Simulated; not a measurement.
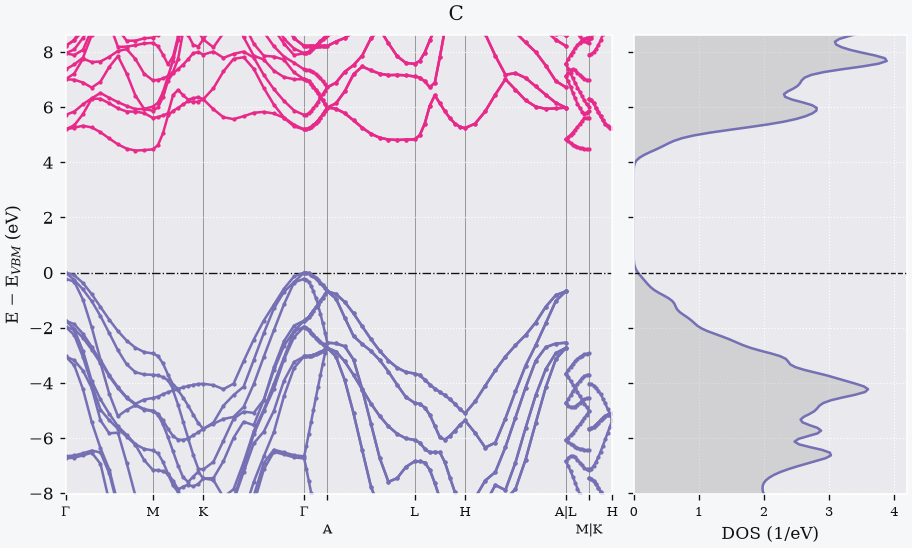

Band structure and density of states. Energies are counted from the top of the valence band. The DOS curve is built from the levels of the k mesh with Gaussians 0.55 eV wide, which also blur the band edges; ripples of that width can come from the mesh.

Which Bravais lattice do the labels of the path belong to?

Answer. A hexagonal (primitive) lattice: the path Γ–M–K–Γ–A–L–H–A|L–M|K–H runs through the special points of its Brillouin zone.

The input:

```yaml
crystal:
  lattice:
    - [2.5221, 0.0, 0.0]
    - [-1.26105, 2.1842026709, 0.0]
    - [0.0, 0.0, 8.2371]
  atoms:
    - { symbol: C, position: [0.6666666667, 0.3333333333, 0.84375] }
    - { symbol: C, position: [0.3333333333, 0.6666666667, 0.34375] }
    - { symbol: C, position: [0.6666666667, 0.3333333333, 0.65625] }
    - { symbol: C, position: [0.3333333333, 0.6666666667, 0.15625] }
    - { symbol: C, position: [0.0, 0.0, 0.90625] }
    - { symbol: C, position: [0.0, 0.0, 0.40625] }
    - { symbol: C, position: [0.0, 0.0, 0.59375] }
    - { symbol: C, position: [0.0, 0.0, 0.09375] }
hamiltonian:
  xc: pbe
  pseudopotentials: { kind: paw }
kpoints:
  mp_grid: { grid: [12, 12, 4] }
  band_path:
    path:
      - [[0.0, 0.0, 0.0], [0.5, 0.0, 0.0], [0.3333333333, 0.3333333333, 0.0], [0.0, 0.0, 0.0], [0.0, 0.0, 0.5], [0.5, 0.0, 0.5], [0.3333333333, 0.3333333333, 0.5], [0.0, 0.0, 0.5]]
      - [[0.5, 0.0, 0.5], [0.5, 0.0, 0.0]]
      - [[0.3333333333, 0.3333333333, 0.0], [0.3333333333, 0.3333333333, 0.5]]
    npoints: 10
scf:
  occupations: { method: fermi_dirac, width: 0.05 }
  n_extra_bands: 20
output:
  forces: true
  stress: true
  eigenvalues: true
  fatbands: false
```

System: C, space group P6_3/mmc (No. 194), 8 atoms in the cell.

Method: PBE, built-in PAW, no spin polarisation, no spin-orbit coupling, 12×12×4 k mesh, 420 eV cutoff, Fermi-Dirac smearing of 0.05 eV.

What does the band structure say about the gap?

Answer. An insulator. The gap along this path is 4.42 eV and indirect, from the valence-band top at Γ to the conduction-band bottom between Γ and M; the smallest direct gap is 5.19 eV, at Γ. At M the lowest conduction band lies only 0.04 eV higher.

What are the direct gaps at L, K and A?

Answer. The direct gaps are 8.49 eV at L, 10.32 eV at K and 6.66 eV at A.

LDA, GGA and most meta-GGA functionals understate gaps. This is a hexagonal form of diamond, not graphite.

Timing: the PBE band structure behind this (8 atoms in its input) took 2.1 s on 4 threads of Arm Neoverse V1, with a peak memory of 0.36 GiB. The command was `dft run input.yaml --threads 4 --pin off --max-ram 11264MiB --backend cpu --events-out ev --progress --plain --runs-dir out`. The host was shared with other jobs. The program was a development build.
